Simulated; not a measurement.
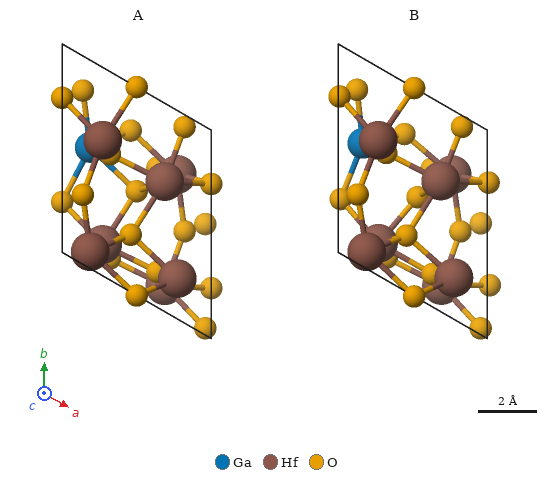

Two geometries of a defect cell of composition Hf₇GaO₁₆, drawn at one scale. One is the start of a relaxation, the other its converged end. A ball-and-stick model of the cell of the calculation (origin shifted), seen along the c axis.

Theory: DFT PBEsol, scalar-relativistic, plane waves, PAW. Settings: plane-wave cutoff 420 eV; k-point mesh 2 × 2 × 2; occupations gaussian; smearing width 0.02 eV; mesh shifted by (0.5, 0.5, 0.5); collinear spin; atoms relaxed in a fixed cell; force threshold 0.03 eV/Å; at most 40 steps.

Which one is relaxed?

Structure B is the relaxed one. Over 6 geometry steps the energy falls by 0.288 eV per cell of the calculation. The largest force component goes from 0.86 to 0.029 eV/Å. An O atom moves most: 0.27 Å along [2 −1 1]. By element the largest moves are O 0.27 Å, Ga 0.19 Å, Hf 0.06 Å. The lattice vectors keep their values. Some distances before and after: Ga–O 2.228 → 2.676 Å, Hf–O 2.231 → 2.401 Å, Ga–O 2.049 → 1.916 Å, Hf–O 2.049 → 2.154 Å. Bond angles that change, for instance: Ga–O–Hf 108.1° → 118.2°, O–Ga–O 153.1° → 162.6°, O–Ga–O 116.2° → 107.7°.

Limits of the set-up: the k-point mesh is coarse for a cell with partly filled bands; the periodic images lie only 6.7 Å apart, so the values are limited by the cell's size.

Timing: the PBEsol relaxation behind this (24 atoms in its input) needed 1.9 min of wall time on 8 threads of Arm Neoverse V2, with a peak memory of 2 GiB. The command was `dft run input.yaml --threads 8 --pin off --max-ram 16384MiB --backend cpu --events-out ev --progress --plain --runs-dir out`. The host was shared, and the program was a development build.
